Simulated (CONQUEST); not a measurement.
# BN: 7 runs along one coordinate

System: BN (F-43m, 4 atoms in the cell).
Method: Kohn-Sham DFT of a periodic cell, PBE, PseudoDojo NC PBE, no spin polarisation (CONQUEST 1.3).

The 7 runs differ only in the geometry, by an even scaling of the cell at fixed fractional positions. The structure derives from a Materials Project entry.

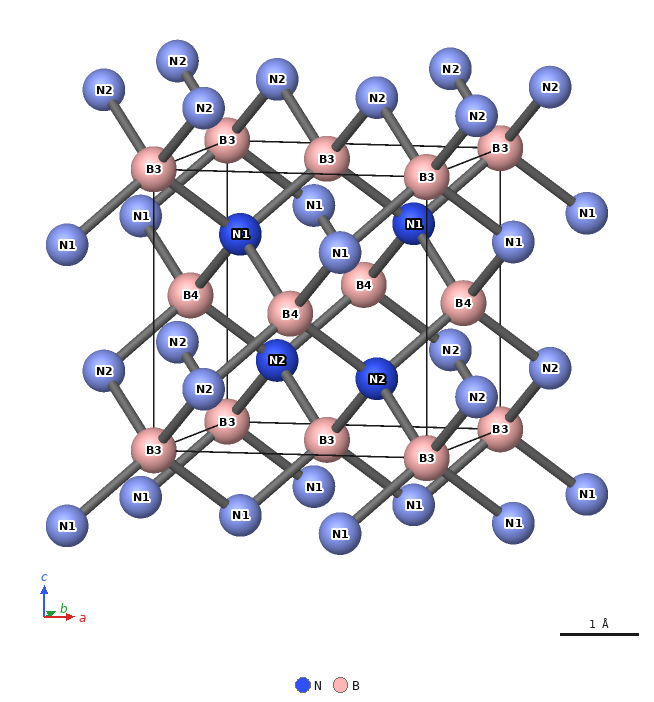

Figure 1. The structure of run 4 (ball-and-stick view of the cell 2 times as large as that of the calculation, set on its symmetry axes, seen slightly off an axis; neighbours outside the cell are drawn fainter; atoms are numbered from 1 in the order of the input).

## Input of run 4
```
IO.Title BN
IO.Coordinates coords.dat
IO.FractionalAtomicCoords T
IO.Iprint 2
IO.Iprint_init 1
General.NumberOfSpecies 2
General.PseudopotentialType hamann
AtomMove.TypeOfRun static
AtomMove.FullStress T
Grid.PointsAlongX 32
Grid.PointsAlongY 32
Grid.PointsAlongZ 40
DM.SolutionMethod diagon
Diag.MPMesh T
Diag.GammaCentred T
Diag.MPMeshX 10
Diag.MPMeshY 10
Diag.MPMeshZ 7
Diag.kT 0.00183747
minE.SCTolerance 1e-6
SC.MaxIters 100
IO.AtomChargeOutput T
%block ChemicalSpeciesLabel
1 14.010 N
2 10.810 B
%endblock
```

Command:
```bash
Conquest
```

Lattice vectors (Å) and fractional positions of run 4:
```
   2.563971    0.000000    0.000000
   0.000000    2.563971    0.000000
   0.000000    0.000000    3.626002
N   0.000000  0.500000  0.750000
N   0.500000  0.000000  0.250000
B   0.000000  0.000000  0.000000
B   0.500000  0.500000  0.500000
```

Run 2 has the same physical settings and fractional positions; its lattice vectors (Å) are:
```
   2.529318    0.000000    0.000000
   0.000000    2.529318    0.000000
   0.000000    0.000000    3.576996
```

## Results, with one run withheld

| run | volume per atom (Å³) | free energy per atom, from the lowest run given (meV) | pressure (GPa) | gap on the mesh (eV) |
| --- | --- | --- | --- | --- |
| 1 | 5.602 | 29.17 | 26.97 | 4.61 |
| 2 | 5.721 | ? | ? | ? |
| 3 | 5.840 | 3.30 | 8.51 | 4.56 |
| 4 | 5.959 | 0.00 | 0.61 | 4.53 |
| 5 | 6.078 | 1.97 | −5.88 | 4.51 |
| 6 | 6.198 | 8.78 | −12.56 | 4.48 |
| 7 | 6.317 | 20.40 | −18.48 | 4.46 |

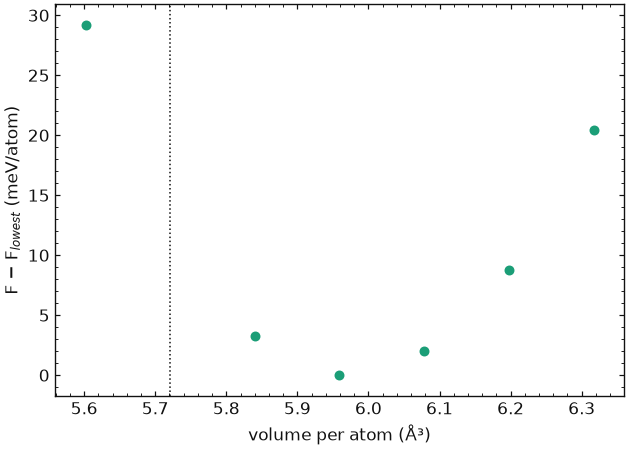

Figure 2. Free energy per atom of the runs given; the dotted line marks run 2.

What should run 2 give?

A cubic polynomial in V^(−2/3) (the Birch–Murnaghan form), fitted to the 6 runs given, misses them by at most 0.13 meV per atom. With x = V^(−2/3) − 0.30315 Å⁻², it reads F = −0.067604 − 201.77 x + 1.6577e+05 x² + 28828 x³ (meV per atom). At run 2 it gives 12.92 meV per atom, and the run itself gives 12.77. The slope of the fit gives a pressure −dF/dV of 17.20 GPa there, and the run prints 17.31 GPa. The two needn't agree exactly: the fit is approximate, and the printed stress is taken on a finite basis. The fit has its minimum at 5.973 Å³ per atom, where V d²F/dV² gives 365 GPa: the bulk modulus at this level, since symmetry fixes the shape and the positions. The gap on the mesh goes, without turning, from 4.61 eV in run 1 to 4.46 eV in run 7; run 2 has 4.59 eV. These are gaps of this functional on this mesh, which can miss the band edges; they aren't the measured gap.

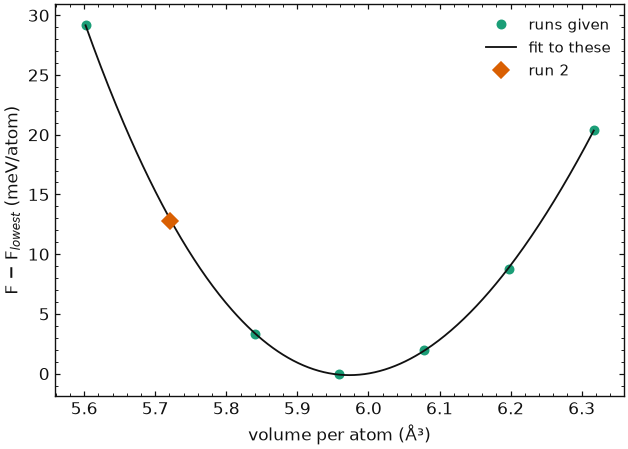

Figure 3. The fit and the withheld run.

## Some lines of the output (run 2)
```
[...]
      Using Fermi-Dirac smearing
          DFT Total Energy                 :       -26.727911253114204 Ha
          DFT Total Energy                 :       -26.781925851460507 Ha
          DFT Total Energy                 :       -26.784700737157884 Ha
          DFT Total Energy                 :       -26.784814839393412 Ha
          DFT Total Energy                 :       -26.784815236586383 Ha
          DFT Total Energy                 :       -26.784815480934007 Ha
          DFT Total Energy                 :       -26.784815484552798 Ha
      |* DFT total energy        =       -26.784815484552798 Ha
    force: Average pressure:     17.31184272 GPa
```

Notes: With a small basis of atomic orbitals these values can differ much from converged plane-wave results.

Cost: 7 timed runs behind this (PBE equation of state) took 2.3 to 2.6 min of wall time each (median 2.3 min), on one thread of Intel Xeon Platinum 8488C (Sapphire Rapids). The hosts were shared with other jobs.
